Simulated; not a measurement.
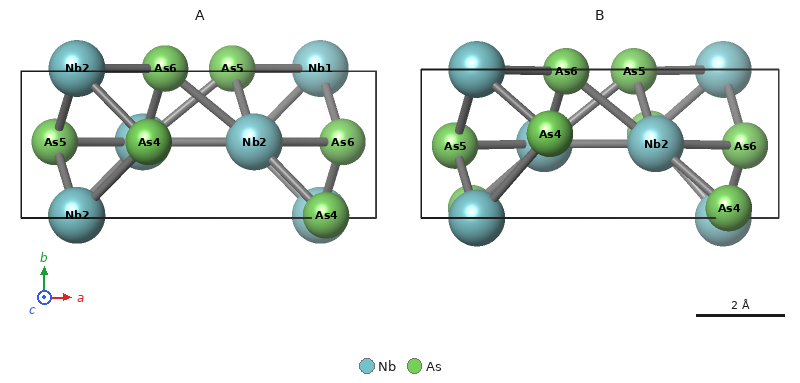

Two geometries of solid NbAs₂ (set up in C2), drawn at one scale. One is the start of a relaxation, the other its converged end. Style: ball-and-stick. Shown: the conventional cell (2 times the calculation's cell), along the c axis. Lengths and directions refer to the drawn axes.

These are results of DFT LDA, scalar-relativistic, plane waves, PAW, not measurements. Settings: plane-wave cutoff 420 eV; k-point mesh 12 × 12 × 6; occupations gaussian; smearing width 0.1 eV; no spin polarisation; cell and atoms relaxed; force threshold 0.01 eV/Å; at most 60 steps.

Which one is relaxed?

Answer. Structure A is the relaxed one. Case: relaxed functional: LDA. After 6 accepted moves (7 points after the start) the energy has fallen by 47.4 meV per atom. The largest force component goes from 0.99 to 0.00047 eV/Å. The pressure goes from −3.03 to 0.00 GPa. The SCF was repeated once at an unchanged geometry on a basis and grid sized afresh for the cell, which shifted the energy by 0.1 meV per atom at most. The largest moves relative to the cell, 0.16 Å, are those of As atoms. By element the largest moves are As 0.16 Å, Nb 0.06 Å. The drawn cell changes as follows: a 9.357 → 9.275 Å (−0.9 %), b 3.382 → 3.343 Å (−1.2 %), c 7.792 → 7.722 Å (−0.9 %); the volume changes by −2.8 %. Among the contacts that change: As–Nb 2.823 → 2.632 Å, As–Nb 2.537 → 2.632 Å, As–Nb 2.751 → 2.703 Å, As–Nb 2.716 → 2.674 Å. Among the angles between lasting bonds that change: Nb–As–Nb 110.3° → 115.4°, Nb–As–Nb 120.0° → 115.4°. The space group (tolerance 0.01 Å) goes from C2 (No. 5) to C2/m (No. 12). The run took 11 min on 1 thread of Oxide Virtual Turin-like Processor (Zen 5) (shared host), peak memory 1.1 GiB.
